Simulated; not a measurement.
**Zr₁₆O₃₃: molecular dynamics (part 1 of 4)**

System: Zr₁₆O₃₃ (defect cell, 49 atoms in the cell).
Method: DFT PBEsol, scalar-relativistic, plane waves, PAW, PAW set soft_1, spin-polarised.

The structure derives from an entry of the Crystallography Open Database. It belongs to a series of runs on one base structure; here: dynamics from the start.

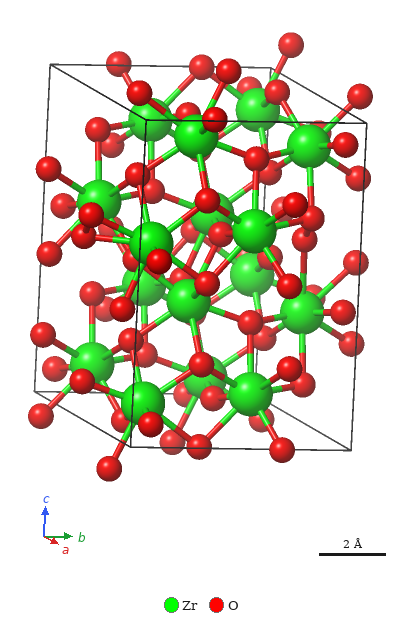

**Figure 1.** The starting structure (ball-and-stick view of the cell of the calculation, seen slightly off an axis; bonded neighbours outside the cell are drawn too). An atom can appear more than once, as a periodic image.

Key numbers:

| quantity | value |
| --- | --- |
| outcome | finished |
| mean temperature over the second half | 910 K |
| trajectory | 300 steps, 300 fs |
| ensemble | nve |
| temperature in the input | 1800.0 K |
| time step | 1 fs |
| electrons treated | 390 |
| potential energy (free energy of the electrons) (last step) | −84645.4207 eV |
| Fermi energy (last step) | 12.857 eV |
| net moment of the cell (last step) | 0.00 μB |
| integrated absolute moment (last step) | 0.00 μB |
| largest force (length of the vector) (last step) | 4.695 eV/Å |
| hardware | 4 threads of Arm Neoverse V2, 24 GiB of memory available, shared host |
| wall time | 14 min (CPU time 54 min) |
| peak memory | 1 GiB |

Remarks:

The program warns: spin is on but no starting moments are given; the PAW datasets were made with another functional. The input asks for low accuracy. The k-point mesh may be coarse for a cell of this size, so the results may not be converged. So short a trajectory is not equilibrated.

Input:
```yaml
accuracy: low
crystal:
  lattice:
    - [-5.1477, -5.2096, 0.0]
    - [5.1477, -5.2096, 0.0]
    - [-1.702732, 0.0, 10.495577]
  atoms:
    - { symbol: Zr, position: [0.33842068, 0.61940058, 0.10766459] }
    - { symbol: Zr, position: [0.86384489, 0.59374093, 0.14498842] }
    - { symbol: Zr, position: [0.65579781, 0.38531687, 0.39245994] }
    - { symbol: Zr, position: [0.13352216, 0.41382026, 0.35462569] }
    - { symbol: O, position: [0.28497821, 0.36486738, 0.16431299] }
    - { symbol: O, position: [0.60987045, 0.53735013, 0.08817502] }
    - { symbol: O, position: [0.71551426, 0.64324419, 0.33804327] }
    - { symbol: O, position: [0.38714038, 0.47241898, 0.4132446] }
    - { symbol: O, position: [0.89341314, 0.35118008, 0.23781413] }
    - { symbol: O, position: [0.09605439, 0.64449304, 0.01408236] }
    - { symbol: O, position: [0.10526381, 0.65643512, 0.26354264] }
    - { symbol: O, position: [0.90266241, 0.35477961, 0.48669808] }
    - { symbol: Zr, position: [0.33998165, 0.61400726, 0.60728204] }
    - { symbol: Zr, position: [0.87117997, 0.57244968, 0.64419071] }
    - { symbol: Zr, position: [0.65721465, 0.38379715, 0.89547278] }
    - { symbol: Zr, position: [0.13414293, 0.40635524, 0.85716695] }
    - { symbol: O, position: [0.28687664, 0.36152854, 0.66509296] }
    - { symbol: O, position: [0.6138314, 0.5362305, 0.59011992] }
    - { symbol: O, position: [0.71048151, 0.63751378, 0.83783073] }
    - { symbol: O, position: [0.38585654, 0.46368102, 0.91550342] }
    - { symbol: O, position: [0.89277879, 0.34318351, 0.7384907] }
    - { symbol: O, position: [0.09407139, 0.6431931, 0.51410093] }
    - { symbol: O, position: [0.09921469, 0.64935973, 0.76371919] }
    - { symbol: O, position: [0.90013995, 0.35562586, 0.98763238] }
    - { symbol: Zr, position: [0.83890142, 0.11901149, 0.1074891] }
    - { symbol: Zr, position: [0.36468923, 0.09295923, 0.1466709] }
    - { symbol: Zr, position: [0.15919203, 0.88946569, 0.39375913] }
    - { symbol: Zr, position: [0.63387764, 0.9124591, 0.35872024] }
    - { symbol: O, position: [0.78337539, 0.8636673, 0.16280862] }
    - { symbol: O, position: [0.10954071, 0.03836329, 0.08822871] }
    - { symbol: O, position: [0.21699581, 0.14371014, 0.33661934] }
    - { symbol: O, position: [0.89373067, 0.98089794, 0.40370479] }
    - { symbol: O, position: [0.39426119, 0.85026512, 0.23872033] }
    - { symbol: O, position: [0.59481334, 0.1449554, 0.01468816] }
    - { symbol: O, position: [0.60560182, 0.15521731, 0.26044416] }
    - { symbol: O, position: [0.39506342, 0.86121909, 0.48642209] }
    - { symbol: Zr, position: [0.83927192, 0.121917, 0.59565655] }
    - { symbol: Zr, position: [0.37402649, 0.08502671, 0.64439252] }
    - { symbol: Zr, position: [0.15463299, 0.88191937, 0.89608485] }
    - { symbol: Zr, position: [0.62520262, 0.91117904, 0.86465644] }
    - { symbol: O, position: [0.79942997, 0.86152039, 0.67379088] }
    - { symbol: O, position: [0.1096251, 0.04061162, 0.58639815] }
    - { symbol: O, position: [0.21230589, 0.13589608, 0.83755512] }
    - { symbol: O, position: [0.88343181, 0.9606292, 0.91384449] }
    - { symbol: O, position: [0.38604526, 0.84298564, 0.74404442] }
    - { symbol: O, position: [0.58558663, 0.1663968, 0.50520066] }
    - { symbol: O, position: [0.60457139, 0.15009967, 0.76595082] }
    - { symbol: O, position: [0.39828518, 0.85656111, 0.99125482] }
    - { symbol: O, position: [0.6661068, 0.89282579, 0.58705166] }
magnetization:
  spin_polarized: true
basis:
  ecutwfc: 420.0
kpoints:
  mp_grid: { grid: [1, 1, 1] }
hamiltonian:
  xc: pbesol
  pseudopotentials: { kind: paw, paw: { folder: soft_1 } }
scf:
  occupations: { method: fermi_dirac, width: 0.05 }
  lower_state_search: "off"
md:
  timestep: 1
  n_steps: 300
  ensemble: nve
  temperature: 1800.0
  initial_velocities: maxwell_boltzmann
  seed: 685290
```

Command:
```bash
dft run input.yaml --threads 4 --pin off --max-ram 10240MiB --backend cpu --events-out ev --progress --plain --runs-dir out
```

Log:
```
Warning: md: disabling space-group detection — thermal motion breaks the input geometry's symmetry, so no spatial operation reduces the k-mesh or symmetrises the density; time reversal is kept, so that k and −k are solved as one point where they differ and the mesh holds both, and exact exchange and, on two spinor components, a DFT+U term hold to it where the run has them: on two components no moment then forms, and a state that bears one, which a typed moment (crystal.atoms[].spin; refused beside efield: under a hybrid functional) reaches, can lie lower, under hf by electronvolts; crystal.symmetry.detect: false (a key that needs symmetry detection or time reversal refuses this as the deck is read) with time_reversal: false beside it drops time reversal too
Warning: [file] the record states the generating functional pbe (its physics header spells it `PBE`), which answers neither for hamiltonian.xc's functional nor for the pbesol family's — results may be inconsistent (PPs are generated against a specific XC)
Warning: [file] the record states the generating functional pbe (its physics header spells it `PBE`), which answers neither for hamiltonian.xc's functional nor for the pbesol family's — results may be inconsistent (PPs are generated against a specific XC)
band count auto-derived: 260 (N_el = 390.0; filled up to band 195; 244 by the electrons, moments and atoms)
Engine: dft, aarch64-unknown-linux-gnu
Pseudopotentials: kind: paw
Pseudopotential: Zr, paw, valence charge 12, recommended cutoff 420 eV (normal), [file]
Pseudopotential: O, paw, valence charge 6, recommended cutoff 420 eV (normal), [file]
Functional definition: PBEsol
  exchange = pbesol_x
  correlation = pbesol_c
Crystal: 49 atoms, lattice volume = 562.929 Å³
Basis set: ecut = 420 eV, 11017 PW (Γ), exchange–correlation on 100×100×144 points (8 copies of the dense FFT grid, shifted against one another)
Bands: 260, of which v1, the nominal top of the filled ones, is band 195 counted from 1 (194 counted from 0)
Symmetry: 1 space group operations
k-points: 1
Non-local potential: Zr, projectors of the file, l = 0: 3, l = 1: 2, l = 2: 2, l = 3: 1
Non-local potential: O, projectors of the file, l = 0: 2, l = 1: 2, l = 2: 1
PAW form: soft (Blöchl's): semilocal exchange-correlation on the pseudo side does not see the compensation charge
PAW frozen core: Zr, regenerated for the run's functional, and the local potential with it (the file was generated under x = pbe(κ = 0.804, μ = 0.2195149727645171), c = pbe(β = 0.06672455060314922))
PAW frozen core: O, regenerated for the run's functional, and the local potential with it (the file was generated under x = pbe(κ = 0.804, μ = 0.2195149727645171), c = pbe(β = 0.06672455060314922))
PAW one-centre angular grid: Zr, 590 points (default); XC on 64 Gauss nodes
PAW one-centre angular grid: O, 110 points (default); XC on 64 Gauss nodes
Initial density: superposition of atomic densities (chi_scale 0.1, normalization cell, long waves kept (reshape's long-wave potential 0.29 eV rms))
Initial wavefunctions: pseudopotential atomic-orbital guess
Functional: x = pbesol(κ = 0.804, μ = 0.12345679012345678), c = pbesol(β = 0.046)
SCF iter   1: F=—  HF=-84655.989536 eV  |F-HF|=—  |Δ(HF+E_count)|=         —  Δρ=3.35e-2 (↑3.35e-2 ↓3.35e-2)  dr2=3.29e1  dr2_m=0.00e0  M=0.000 μB ∫|m|=0.000 μB  β_m=0.30  ethr=3.10e-3  ⟨swp⟩=6.0  Hψ=964  notcnv=0  defer=27
preconditioner: auto → Resta (q_TF=auto, 2.566 Å⁻¹)  ε∞=4.0  [insulator: Δε(μ)=1.207 eV  Ē_g=17.178 eV  σ=0.050 eV  W_gap=1.00  n_scr=152 (ndim 8)  ℏωp=29.6 eV  f_vac=0.000  D(μ)=0.00/eV (n_scr^D=0)  ε∞_Penn≈4.0]
spin=Collinear: Resta preconditioning applied to the charge; magnetization (m = ρ↑ − ρ↓) channel mixes plain (no charge-response kernel on spin).
SCF iter   2: F=—  HF=-84652.059640 eV  |F-HF|=—  |Δ(HF+E_count)|=    3.93e0  Δρ=2.13e-2 (↑2.13e-2 ↓2.13e-2)  dr2=9.59e0  dr2_m=0.00e0  M=0.000 μB ∫|m|=0.000 μB  β_m=0.44  ethr=3.10e-3  ⟨swp⟩=2.0  Hψ=448  notcnv=0  defer=47
SCF iter   3: F=—  HF=-84650.822059 eV  |F-HF|=—  |Δ(HF+E_count)|=    1.24e0  Δρ=1.05e-2 (↑1.05e-2 ↓1.05e-2)  dr2=2.56e0  dr2_m=0.00e0  M=0.000 μB ∫|m|=0.000 μB  β_m=0.54  ethr=2.46e-3  ⟨swp⟩=2.0  Hψ=436  notcnv=0  defer=59
SCF iter   4: F=—  HF=-84650.468281 eV  |F-HF|=—  |Δ(HF+E_count)|=   3.54e-1  Δρ=2.72e-3 (↑2.72e-3 ↓2.71e-3)  dr2=1.74e-1  dr2_m=8.94e-7  M=0.003 μB ∫|m|=0.003 μB  ethr=6.56e-4  ⟨swp⟩=4.0  Hψ=346  notcnv=0  defer=59
Mixer restart at iter 4: flushing history
SCF iter   5: F=—  HF=-84650.476994 eV  |F-HF|=—  |Δ(HF+E_count)|=         —  Δρ=2.76e-3 (↑2.75e-3 ↓2.76e-3)  dr2=1.74e-1  dr2_m=8.18e-7  M=0.000 μB ∫|m|=0.001 μB  β_m=0.54  ethr=4.45e-5  ⟨swp⟩=4.5  Hψ=871  notcnv=0  defer=99
Mixer restart at iter 5: flushing history
SCF iter   6: F=—  HF=-84650.482727 eV  |F-HF|=—  |Δ(HF+E_count)|=         —  Δρ=1.57e-3 (↑1.57e-3 ↓1.57e-3)  dr2=5.79e-2  dr2_m=0.00e0  M=0.000 μB ∫|m|=0.000 μB  β_m=0.54  ethr=4.45e-5  ⟨swp⟩=4.0  Hψ=556  notcnv=0  defer=41
SCF iter   7: F=—  HF=-84650.490796 eV  |F-HF|=—  |Δ(HF+E_count)|=   8.07e-3  Δρ=9.05e-4 (↑9.05e-4 ↓9.05e-4)  dr2=2.39e-2  dr2_m=0.00e0  M=0.000 μB ∫|m|=0.000 μB  β_m=0.76  ethr=1.49e-5  ⟨swp⟩=2.0  Hψ=431  notcnv=0  defer=40
SCF iter   8: F=—  HF=-84650.499490 eV  |F-HF|=—  |Δ(HF+E_count)|=   8.69e-3  Δρ=7.87e-4 (↑7.87e-4 ↓7.87e-4)  dr2=1.28e-2  dr2_m=0.00e0  M=0.000 μB ∫|m|=0.000 μB  β_m=0.74  ethr=6.12e-6  ⟨swp⟩=2.0  Hψ=332  notcnv=0  defer=40
SCF iter   9: F=—  HF=-84650.500282 eV  |F-HF|=—  |Δ(HF+E_count)|=   7.92e-4  Δρ=8.57e-5 (↑8.57e-5 ↓8.57e-5)  dr2=1.89e-4  dr2_m=0.00e0  M=0.000 μB ∫|m|=0.000 μB  β_m=0.80  ethr=3.29e-6  ⟨swp⟩=2.0  Hψ=331  notcnv=0  defer=40
SCF iter  10: F=—  HF=-84650.500385 eV  |F-HF|=—  |Δ(HF+E_count)|=   1.03e-4  Δρ=6.60e-5 (↑6.60e-5 ↓6.60e-5)  dr2=7.01e-5  dr2_m=0.00e0  M=0.000 μB ∫|m|=0.000 μB  β_m=0.72  ethr=4.84e-8  ⟨swp⟩=2.0  Hψ=331  notcnv=0  defer=40
SCF iter  11: F=—  HF=-84650.499573 eV  |F-HF|=—  |Δ(HF+E_count)|=   8.13e-4  Δρ=1.61e-5 (↑1.61e-5 ↓1.61e-5)  dr2=6.03e-6  dr2_m=0.00e0  M=0.000 μB ∫|m|=0.000 μB  β_m=0.81  ethr=1.80e-8  ⟨swp⟩=2.0  Hψ=331  notcnv=0  defer=40
SCF iter  12: F=—  HF=-84650.499576 eV  |F-HF|=—  |Δ(HF+E_count)|=   3.01e-6  Δρ=9.72e-6 (↑9.72e-6 ↓9.72e-6)  dr2=1.83e-6  dr2_m=0.00e0  M=0.000 μB ∫|m|=0.000 μB  β_m=0.70  ethr=1.55e-9  ⟨swp⟩=2.0  Hψ=331  notcnv=0  defer=40
SCF iter  13: F=-84650.499575 eV  HF=-84650.499575 eV  |F-HF|=1.75e-8  |Δ(HF+E_count)|=   1.07e-7  Δρ=1.72e-6 (↑1.72e-6 ↓1.72e-6)  dr2=6.16e-8  dr2_m=0.00e0  M=0.000 μB ∫|m|=0.000 μB  ethr=2.56e-11  ⟨swp⟩=3.0  Hψ=888  notcnv=0
SCF 1 converged in 13 iterations: F = -84650.499575 eV  dr2 = 6.16e-8
  greatest PAW one-centre occupation: 0.996 electrons in one spin orbital (limit 2), on the Zr atom at site 13 (counted from 0), in its partial waves of l = 0
md step     0: t =     0.00 fs  T =  1800.0 K  F+E_penalty+E_count = -84650.49957544 eV  E_kin = 11.168064 eV  conserved = -84639.33151154 eV  (13 SCF iters)
Initial density: handed on by an earlier stage of this run
Initial wavefunctions: those handed on with the density
iter 1 solved again at ethr=6.19e-6 eV; its pass at ethr=3.10e-3 eV (dr2=2.42e-2 eV) is discarded
SCF iter   1: F=—  HF=-84650.439505 eV  |F-HF|=—  |Δ(HF+E_count)|=         —  Δρ=1.39e-3 (↑1.39e-3 ↓1.39e-3)  dr2=2.48e-2  dr2_m=0.00e0  M=0.000 μB ∫|m|=0.000 μB  β_m=0.30  ethr=6.19e-6  ⟨swp⟩=8.0  Hψ=1036  notcnv=0
preconditioner: auto → Resta (q_TF=auto, 2.566 Å⁻¹)  ε∞=4.0  [insulator: Δε(μ)=3.693 eV  Ē_g=17.196 eV  σ=0.050 eV  W_gap=1.00  n_scr=152 (ndim 8)  ℏωp=29.6 eV  f_vac=0.018  D(μ)=0.00/eV (n_scr^D=0)  ε∞_Penn≈4.0]
spin=Collinear: Resta preconditioning applied to the charge; magnetization (m = ρ↑ − ρ↓) channel mixes plain (no charge-response kernel on spin).
SCF iter   2: F=—  HF=-84650.435985 eV  |F-HF|=—  |Δ(HF+E_count)|=   3.52e-3  Δρ=9.28e-4 (↑9.28e-4 ↓9.28e-4)  dr2=1.01e-2  dr2_m=0.00e0  M=0.000 μB ∫|m|=0.000 μB  β_m=0.53  ethr=6.19e-6  ⟨swp⟩=2.0  Hψ=359  notcnv=0
SCF iter   3: F=—  HF=-84650.434130 eV  |F-HF|=—  |Δ(HF+E_count)|=   1.86e-3  Δρ=2.92e-4 (↑2.92e-4 ↓2.92e-4)  dr2=1.18e-3  dr2_m=0.00e0  M=0.000 μB ∫|m|=0.000 μB  β_m=0.53  ethr=2.58e-6  ⟨swp⟩=2.0  Hψ=391  notcnv=0
SCF iter   4: F=—  HF=-84650.433960 eV  |F-HF|=—  |Δ(HF+E_count)|=   1.69e-4  Δρ=6.97e-5 (↑6.97e-5 ↓6.97e-5)  dr2=8.38e-5  dr2_m=0.00e0  M=0.000 μB ∫|m|=0.000 μB  β_m=0.69  ethr=3.04e-7  ⟨swp⟩=2.0  Hψ=391  notcnv=0
SCF iter   5: F=—  HF=-84650.433171 eV  |F-HF|=—  |Δ(HF+E_count)|=   7.89e-4  Δρ=2.39e-5 (↑2.39e-5 ↓2.39e-5)  dr2=1.05e-5  dr2_m=0.00e0  M=0.000 μB ∫|m|=0.000 μB  β_m=0.66  ethr=2.15e-8  ⟨swp⟩=2.0  Hψ=391  notcnv=0
SCF iter   6: F=—  HF=-84650.433171 eV  |F-HF|=—  |Δ(HF+E_count)|=   2.77e-7  Δρ=9.95e-6 (↑9.95e-6 ↓9.95e-6)  dr2=1.65e-6  dr2_m=0.00e0  M=0.000 μB ∫|m|=0.000 μB  β_m=0.71  ethr=2.70e-9  ⟨swp⟩=2.0  Hψ=374  notcnv=0
SCF iter   7: F=—  HF=-84650.433171 eV  |F-HF|=—  |Δ(HF+E_count)|=   3.60e-7  Δρ=2.69e-6 (↑2.69e-6 ↓2.69e-6)  dr2=1.54e-7  dr2_m=0.00e0  M=0.000 μB ∫|m|=0.000 μB  β_m=0.81  ethr=4.23e-10  ⟨swp⟩=2.0  Hψ=357  notcnv=0
SCF iter   8: F=-84650.433171 eV  HF=-84650.433171 eV  |F-HF|=2.53e-8  |Δ(HF+E_count)|=   7.91e-8  Δρ=1.48e-6 (↑1.48e-6 ↓1.48e-6)  dr2=4.34e-8  dr2_m=0.00e0  M=0.000 μB ∫|m|=0.000 μB  ethr=2.56e-11  ⟨swp⟩=4.0  Hψ=751  notcnv=0
[...]
md step     1: t =     1.00 fs  T =  1789.3 K  F+E_penalty+E_count = -84650.43317108 eV  E_kin = 11.101812 eV  conserved = -84639.33135879 eV  (8 SCF iters)
[... from here on the SCF iterations and repeated set-up lines of each step are left out, up to the last step ...]
md step     2: t =     2.00 fs  T =  1757.7 K  F+E_penalty+E_count = -84650.23641979 eV  E_kin = 10.905498 eV  conserved = -84639.33092207 eV  (8 SCF iters)
md step     3: t =     3.00 fs  T =  1706.2 K  F+E_penalty+E_count = -84649.91655340 eV  E_kin = 10.586345 eV  conserved = -84639.33020876 eV  (8 SCF iters)
md step     4: t =     4.00 fs  T =  1636.9 K  F+E_penalty+E_count = -84649.48538452 eV  E_kin = 10.156153 eV  conserved = -84639.32923193 eV  (8 SCF iters)
md step     5: t =     5.00 fs  T =  1552.3 K  F+E_penalty+E_count = -84648.95905297 eV  E_kin = 9.631039 eV  conserved = -84639.32801353 eV  (8 SCF iters)
md step     6: t =     6.00 fs  T =  1455.6 K  F+E_penalty+E_count = -84648.35760026 eV  E_kin = 9.031010 eV  conserved = -84639.32658992 eV  (8 SCF iters)
md step     7: t =     7.00 fs  T =  1350.5 K  F+E_penalty+E_count = -84647.70430991 eV  E_kin = 8.379293 eV  conserved = -84639.32501671 eV  (8 SCF iters)
md step     8: t =     8.00 fs  T =  1241.3 K  F+E_penalty+E_count = -84647.02476241 eV  E_kin = 7.701393 eV  conserved = -84639.32336932 eV  (7 SCF iters)
md step     9: t =     9.00 fs  T =  1132.1 K  F+E_penalty+E_count = -84646.34558625 eV  E_kin = 7.023844 eV  conserved = -84639.32174232 eV  (7 SCF iters)
md step    10: t =    10.00 fs  T =  1027.1 K  F+E_penalty+E_count = -84645.69294238 eV  E_kin = 6.372700 eV  conserved = -84639.32024262 eV  (7 SCF iters)
md step    11: t =    11.00 fs  T =   930.3 K  F+E_penalty+E_count = -84645.09085205 eV  E_kin = 5.771876 eV  conserved = -84639.31897646 eV  (8 SCF iters)
md step    12: t =    12.00 fs  T =   844.8 K  F+E_penalty+E_count = -84644.55954794 eV  E_kin = 5.241513 eV  conserved = -84639.31803457 eV  (8 SCF iters)
md step    13: t =    13.00 fs  T =   773.1 K  F+E_penalty+E_count = -84644.11407194 eV  E_kin = 4.796594 eV  conserved = -84639.31747796 eV  (8 SCF iters)
md step    14: t =    14.00 fs  T =   716.6 K  F+E_penalty+E_count = -84643.76333270 eV  E_kin = 4.446004 eV  conserved = -84639.31732839 eV  (8 SCF iters)
md step    15: t =    15.00 fs  T =   675.7 K  F+E_penalty+E_count = -84643.50977261 eV  E_kin = 4.192207 eV  conserved = -84639.31756521 eV  (8 SCF iters)
md step    16: t =    16.00 fs  T =   649.8 K  F+E_penalty+E_count = -84643.34968454 eV  E_kin = 4.031554 eV  conserved = -84639.31813070 eV  (8 SCF iters)
md step    17: t =    17.00 fs  T =   637.5 K  F+E_penalty+E_count = -84643.27409968 eV  E_kin = 3.955158 eV  conserved = -84639.31894178 eV  (8 SCF iters)
md step    18: t =    18.00 fs  T =   636.7 K  F+E_penalty+E_count = -84643.27007521 eV  E_kin = 3.950171 eV  conserved = -84639.31990386 eV  (8 SCF iters)
md step    19: t =    19.00 fs  T =   644.9 K  F+E_penalty+E_count = -84643.32216739 eV  E_kin = 4.001243 eV  conserved = -84639.32092397 eV  (8 SCF iters)
md step    20: t =    20.00 fs  T =   659.5 K  F+E_penalty+E_count = -84643.41388683 eV  E_kin = 4.091965 eV  conserved = -84639.32192153 eV  (8 SCF iters)
md step    21: t =    21.00 fs  T =   677.9 K  F+E_penalty+E_count = -84643.52898251 eV  E_kin = 4.206149 eV  conserved = -84639.32283361 eV  (8 SCF iters)
md step    22: t =    22.00 fs  T =   697.7 K  F+E_penalty+E_count = -84643.65246822 eV  E_kin = 4.328853 eV  conserved = -84639.32361558 eV  (8 SCF iters)
md step    23: t =    23.00 fs  T =   716.8 K  F+E_penalty+E_count = -84643.77136579 eV  E_kin = 4.447126 eV  conserved = -84639.32423981 eV  (8 SCF iters)
md step    24: t =    24.00 fs  T =   733.4 K  F+E_penalty+E_count = -84643.87518393 eV  E_kin = 4.550491 eV  conserved = -84639.32469246 eV  (8 SCF iters)
md step    25: t =    25.00 fs  T =   746.4 K  F+E_penalty+E_count = -84643.95617403 eV  E_kin = 4.631204 eV  conserved = -84639.32497023 eV  (8 SCF iters)
md step    26: t =    26.00 fs  T =   755.0 K  F+E_penalty+E_count = -84644.00940936 eV  E_kin = 4.684331 eV  conserved = -84639.32507811 eV  (8 SCF iters)
md step    27: t =    27.00 fs  T =   758.8 K  F+E_penalty+E_count = -84644.03272757 eV  E_kin = 4.707701 eV  conserved = -84639.32502696 eV  (8 SCF iters)
md step    28: t =    28.00 fs  T =   757.8 K  F+E_penalty+E_count = -84644.02656443 eV  E_kin = 4.701732 eV  conserved = -84639.32483290 eV  (8 SCF iters)
md step    29: t =    29.00 fs  T =   752.5 K  F+E_penalty+E_count = -84643.99369383 eV  E_kin = 4.669176 eV  conserved = -84639.32451753 eV  (8 SCF iters)
md step    30: t =    30.00 fs  T =   743.8 K  F+E_penalty+E_count = -84643.93887959 eV  E_kin = 4.614772 eV  conserved = -84639.32410749 eV  (8 SCF iters)
md step    31: t =    31.00 fs  T =   732.5 K  F+E_penalty+E_count = -84643.86844038 eV  E_kin = 4.544806 eV  conserved = -84639.32363457 eV  (8 SCF iters)
md step    32: t =    32.00 fs  T =   719.9 K  F+E_penalty+E_count = -84643.78973255 eV  E_kin = 4.466599 eV  conserved = -84639.32313363 eV  (7 SCF iters)
md step    33: t =    33.00 fs  T =   707.2 K  F+E_penalty+E_count = -84643.71056633 eV  E_kin = 4.387923 eV  conserved = -84639.32264329 eV  (7 SCF iters)
md step    34: t =    34.00 fs  T =   695.7 K  F+E_penalty+E_count = -84643.63858664 eV  E_kin = 4.316384 eV  conserved = -84639.32220289 eV  (7 SCF iters)
```
